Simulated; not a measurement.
System: AlGaAs2, space group R3m, 4 atoms in the primitive cell; a = 4.011 Å, c = 19.638 Å (hexagonal axes). Run without spin-orbit coupling: PBEsol, built-in PAW, 8×8×8 k mesh, 420 eV cutoff, Fermi-Dirac smearing of 0.05 eV. Run with it: PBEsol, built-in PAW, 8×8×8 k mesh, 420 eV cutoff, Fermi-Dirac smearing of 0.05 eV. Neither carries moments.

Without spin-orbit coupling the direct gap is 0.81 eV at Γ.

What does spin-orbit coupling change near the gap?

Without it a twofold level lies 0.024 eV above a single one. The coupling mixes them into three pairs, the lower two 0.019 and 0.328 eV under the top one. The vertical gap goes from 0.81 to 0.71 eV at Γ. The smallest gap over all k points computed narrows from 0.81 eV (valence top at Γ, conduction bottom at Γ) to 0.71 eV.

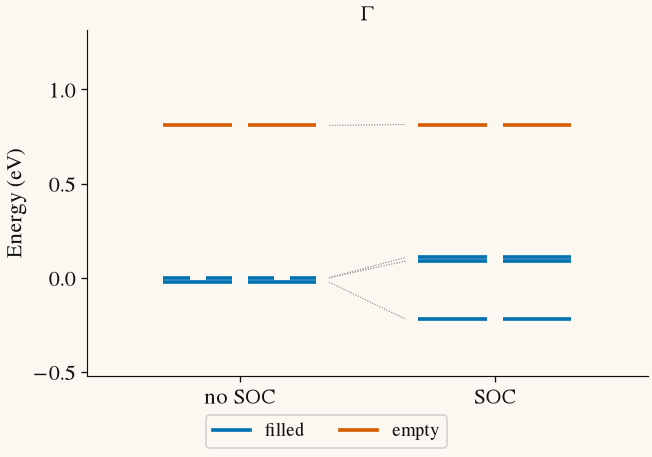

Levels at Γ, each bar one state with spin counted. Zero is the valence top without spin-orbit coupling, and the two sets are aligned on the mean of the six top valence states at Γ.

The PAW data sets were made with another functional. LDA, GGA and most meta-GGA functionals understate gaps. The cell comes from a database of computed structures, and whether it is the stable form of this composition wasn't checked.

Wall-clock times with 4 atoms in the input: PBEsol band structure, 22 s; PBEsol band structure with spin-orbit coupling, 93 s. They ran on 2 threads of Arm Neoverse V2. Launch command: `dft run input.yaml --threads 2 --pin off --max-ram 5632MiB --backend cpu --events-out ev --progress --plain --runs-dir out`. This isn't a like-for-like benchmark. The hosts were shared with other jobs. The program was a development build.
